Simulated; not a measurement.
Te2Pd3

```cif
data_structure
_symmetry_space_group_name_H-M 'P 1'
_symmetry_Int_Tables_number 1
_cell_length_a 3.9321
_cell_length_b 12.8189
_cell_length_c 8.0094
_cell_angle_alpha 90.000
_cell_angle_beta 90.000
_cell_angle_gamma 90.000
_cell_volume 403.71
loop_
_atom_site_label
_atom_site_type_symbol
_atom_site_fract_x
_atom_site_fract_y
_atom_site_fract_z
_atom_site_occupancy
Te1 Te 0.00000 0.00000 0.00000 1
Te2 Te 0.50000 0.50000 0.00000 1
Te3 Te 0.00000 0.00000 0.50000 1
Te4 Te 0.50000 0.50000 0.50000 1
Te5 Te 0.00000 0.25748 0.75000 1
Te6 Te 0.50000 0.75748 0.75000 1
Te7 Te 0.00000 0.74252 0.25000 1
Te8 Te 0.50000 0.24252 0.25000 1
Pd1 Pd 0.00000 0.46605 0.75000 1
Pd2 Pd 0.50000 0.96605 0.75000 1
Pd3 Pd 0.00000 0.53395 0.25000 1
Pd4 Pd 0.50000 0.03395 0.25000 1
Pd5 Pd 0.00000 0.33722 0.06671 1
Pd6 Pd 0.50000 0.83722 0.06671 1
Pd7 Pd 0.00000 0.66278 0.93329 1
Pd8 Pd 0.50000 0.16278 0.93329 1
Pd9 Pd 0.00000 0.66278 0.56671 1
Pd10 Pd 0.50000 0.16278 0.56671 1
Pd11 Pd 0.00000 0.33722 0.43329 1
Pd12 Pd 0.50000 0.83722 0.43329 1
```

Space group Cmcm; a structure taken from a database or generated by program, which may or may not match a known phase.

Computed with an electronic-structure code, DFT PBE, scalar-relativistic, plane waves, PAW.

### What will maps of the valence pseudo-density and electron localisation function show?

Te–Pd (2.67 Å): ρ at the midpoint is about 0.42 e/Å³; the ELF is about 0.40 at the midpoint.

### Does the calculation give a band gap?

It has no gap at the Fermi level in this calculation; for some compounds with open d or f shells that is a failure of the functional, or of the magnetic order tried, and not a property.

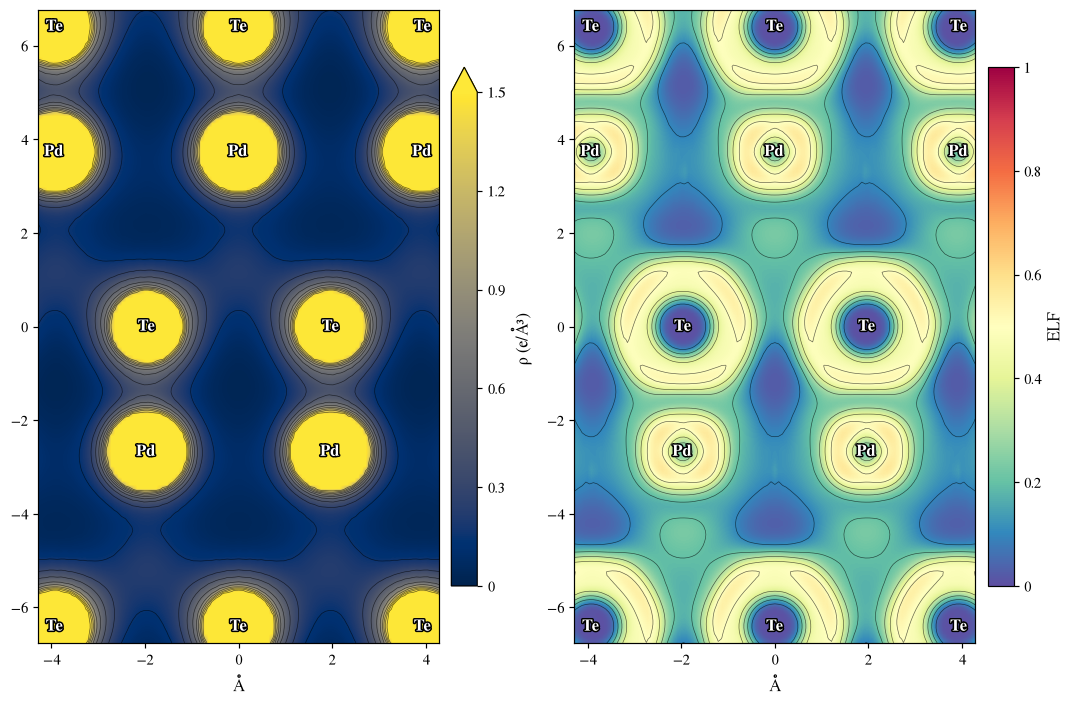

Computed valence pseudo-density and electron localisation function on the (001) plane of the conventional cell, in this order. 

In a PAW calculation such maps are meaningful between the atoms, not at the nuclei.

A run of the PBE cell relaxation behind this (10 atoms in its input) needed 4.7 min of wall time on 4 threads of Intel Xeon Platinum 8259CL (Skylake/Cascade Lake), with a peak memory of 2.1 GiB. Command: `dft run input.yaml --threads 4 --pin off --max-ram 8192MiB --backend cpu --events-out ev --progress --plain --runs-dir out`. The host was shared with other jobs. The program was a development build.
